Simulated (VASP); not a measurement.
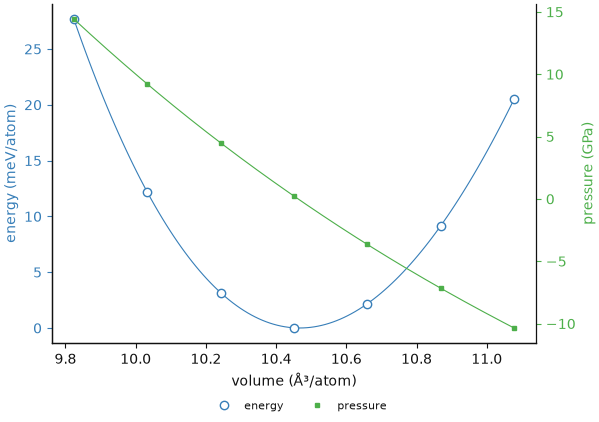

Energy and pressure against volume for AlN, space group P6_3mc (No. 186).

A third-order Birch–Murnaghan fit gives V0 = 10.47 Å³/atom, B0 = 202 GPa and B′ = 3.9. The energy is 27.68 meV/atom at volume 9.82 Å³/atom and 20.51 meV/atom at 11.08 Å³/atom; the lowest computed point is at volume 10.45 Å³/atom (0.02 meV/atom). The pressure falls from 14.43 GPa at volume 9.82 Å³/atom to −10.35 GPa at 11.08 Å³/atom, and changes sign near 10.46 Å³/atom.

How it was computed, with VASP 6.6.1: plane-wave DFT, no spin polarisation; energies at scaled volumes of the given cell, shape and fractions fixed, counted from the fit's minimum, third-order Birch-Murnaghan fit. Level: PBEsol.

k mesh 10×10×6; occupations Fermi–Dirac; smearing width 0.05 eV; potentials VASP PAW PBE potentials, recommended; wave cutoff 520 eV.

Cell as given: a = 3.113 Å, b = 3.113 Å, c = 4.981 Å, α = 90.00°, β = 90.00°, γ = 120.00°; 4 atoms.

Limits of the calculation: the atomic fractions, and in a volume scan the shape, are frozen while scaling, which makes layered, chain and framework solids too stiff.

Timing: 7 timed runs behind this (PBEsol equation of state; inputs of 4 atoms) took 11 to 81 s of wall time each (median 12 s), on one MPI rank of Intel Xeon 6975P-C (Granite Rapids). Launch command: `mpirun -np 1 vasp_std > vasp.out`. The hosts were shared with other jobs, which can slow a run.
